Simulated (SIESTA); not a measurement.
# A series of single points on GdO

System: GdO (F-43m, 2 atoms in the cell).
Method: Kohn-Sham DFT of a periodic cell, PBE, PseudoDojo 0.4 standard with PseudoDojo 3+ lanthanides (4f in the core), converted to PSML, spin-polarised (SIESTA 5.4.2).

The 7 runs differ only in the geometry, by an even scaling of the cell at fixed fractional positions. The structure derives from an entry of the Crystallography Open Database.

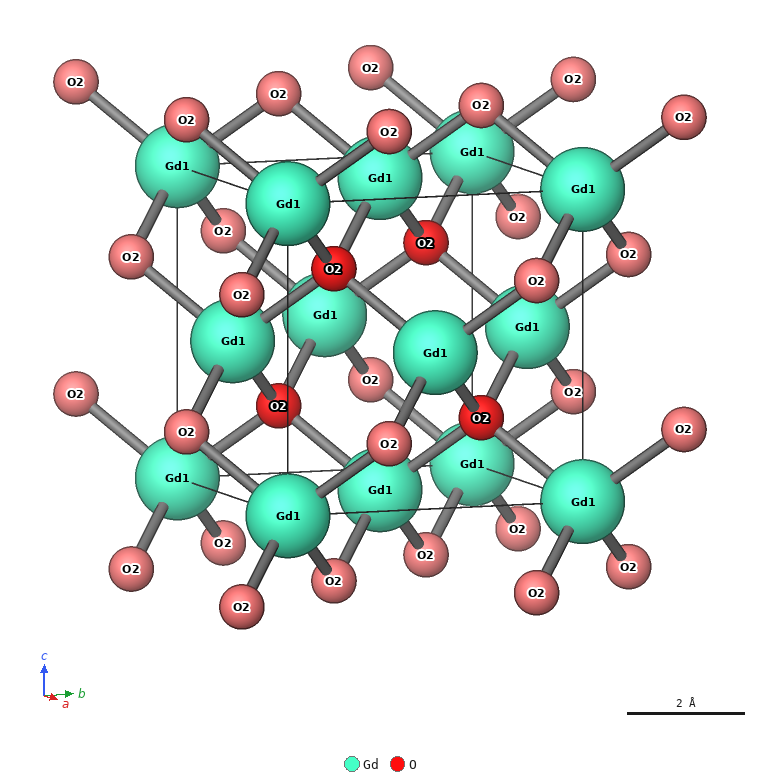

Figure 1. The structure of run 4 (ball-and-stick view of the cell 4 times as large as that of the calculation, set on its symmetry axes, seen slightly off an axis; neighbours outside the cell are drawn fainter; atoms are numbered from 1 in the order of the input). An atom can appear more than once, as a periodic image.

**Input of run 4**
```
SystemName                      GdO
SystemLabel                     GdO
NumberOfSpecies                 2
NumberOfAtoms                   2
%block ChemicalSpeciesLabel
  1  64 Gd
  2   8 O
%endblock ChemicalSpeciesLabel

LatticeConstant                 1.0 Ang
%block LatticeVectors
     0.0000000000     2.7000000000     2.7000000000
     2.7000000000     0.0000000000     2.7000000000
     2.7000000000     2.7000000000     0.0000000000
%endblock LatticeVectors
AtomicCoordinatesFormat         Fractional
%block AtomicCoordinatesAndAtomicSpecies
     0.0000000000     0.0000000000     0.0000000000  1  Gd
     0.7500000000     0.7500000000     0.7500000000  2  O
%endblock AtomicCoordinatesAndAtomicSpecies

%block kgrid.MonkhorstPack
    9   0   0  0.0
    0   9   0  0.0
    0   0   9  0.0
%endblock kgrid.MonkhorstPack
XC.Functional                   GGA
XC.Authors                      PBE
PAO.BasisSize                   DZP
PAO.EnergyShift                 0.003 Ry
Mesh.Cutoff                     800 Ry
Spin                            polarized
%block DM.InitSpin
    1   7.000
    2   0.000
%endblock DM.InitSpin
OccupationFunction              FD
ElectronicTemperature           0.05 eV
MaxSCFIterations                200
SCF.MustConverge                false
SCF.Mixer.Method                Pulay
SCF.Mixer.Weight                0.1
SCF.Mixer.History               10
SCF.DM.Tolerance                5.0e-05
SCF.H.Tolerance                 1.0e-03 eV
WriteForces                     true
Charge.Mulliken                 end
Charge.Hirshfeld                end
Charge.Voronoi                  end
SaveRho                         true
SaveElectrostaticPotential      true
%block SyntheticAtoms
  1
  6 6 5 5
  2.0 0.0 1.0 0.0
%endblock SyntheticAtoms
%block PAO.Basis
  Gd 5
  n=5 0 2
    3.699 0.000
  n=6 0 2
    9.150 0.000
  n=5 1 2
    4.431 0.000
  n=6 1 1
    9.150
  n=5 2 2
    8.514 0.000
%endblock PAO.Basis
```

Command:
```bash
siesta < GdO.fdf > GdO.out 2>&1
```

Run 2 has the same physical settings and fractional positions; its lattice vectors (Å) are:
```
   0.000000    2.663509    2.663509
   2.663509    0.000000    2.663509
   2.663509    2.663509    0.000000
```

**Results, with one run withheld**

| run | volume per atom (Å³) | free energy per atom, from the lowest run given (meV) | pressure (GPa) |
| --- | --- | --- | --- |
| 1 | 18.502 | 12.23 | 4.91 |
| 2 | 18.896 | ? | ? |
| 3 | 19.289 | 0.00 | 0.32 |
| 4 | 19.683 | 1.69 | −1.67 |
| 5 | 20.077 | 8.08 | −3.44 |
| 6 | 20.470 | 18.46 | −4.97 |
| 7 | 20.864 | 32.20 | −6.34 |

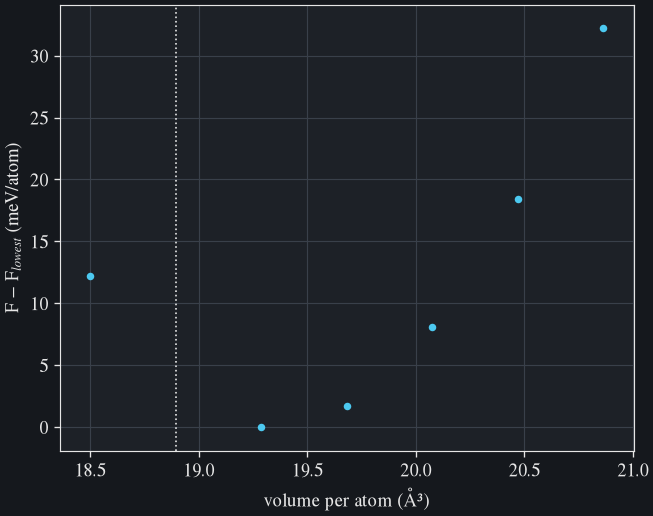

Figure 2. Free energy per atom of the runs given; the dotted line marks run 2.

Fit the runs given and predict run 2.

A cubic polynomial in V^(−2/3) (the Birch–Murnaghan form), fitted to the 6 runs given, misses them by at most 0.07 meV per atom. With x = V^(−2/3) − 0.13669 Å⁻², it reads F = 3.0299 − 2947.8 x + 6.8919e+05 x² + 2.6364e+06 x³ (meV per atom). At run 2 it gives 3.20 meV per atom, and the run itself gives 3.28. The slope of the fit gives a pressure −dF/dV of 2.45 GPa there, and the run prints 2.41 GPa. The fit has its minimum at 19.338 Å³ per atom, where V d²F/dV² gives 100 GPa: the bulk modulus at this level, since symmetry fixes the shape and the positions.

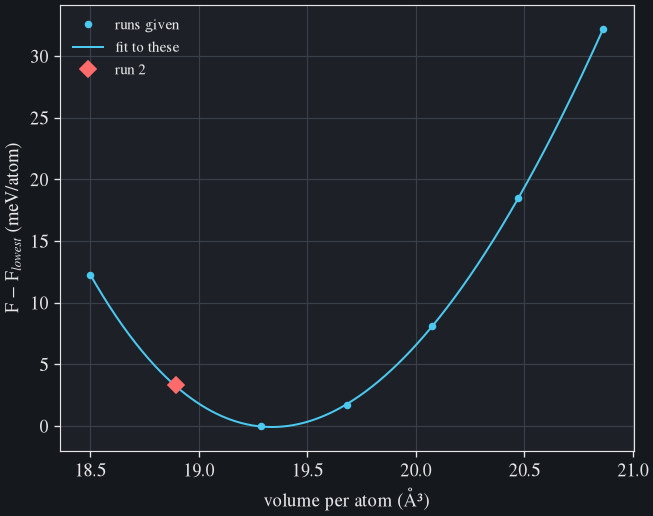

Figure 3. The fit and the withheld run.

**Some lines of the output (run 2)**
```
[...]
outcell: Cell volume (Ang**3)        :     37.7914
stepf: Fermi-Dirac step function
siesta: Etot    =     -1580.138107
siesta: FreeEng =     -1580.152697
        iscf     Eharris(eV)        E_KS(eV)     FreeEng(eV)     dDmax    Ef(eV) dHmax(eV)
siesta: E_KS(eV) =            -1584.6732
siesta: E_KS - E_eggbox =     -1584.6732
siesta: Etot    =     -1584.673210
siesta: FreeEng =     -1584.677940
siesta:         Fermi =      -4.038660
siesta: Cell volume =         37.791360 Ang**3
    Orbital volume contribution        =           2.436835 eV
```

Notes: Points of doubt noted for this run: mulliken charges mean little with such far-reaching orbitals; trivalent lanthanide file without f moment. With a small basis of atomic orbitals these values can differ much from converged plane-wave results.

Cost: 7 timed runs behind this (PBE single point; inputs of 2 atoms) took 1.8 to 3 min of wall time each (median 2 min), on one thread of Arm Neoverse V2. Launch command of the longest: `siesta GdO.fdf > GdO.out 2>&1`. The hosts were shared with other jobs, which can slow a run.
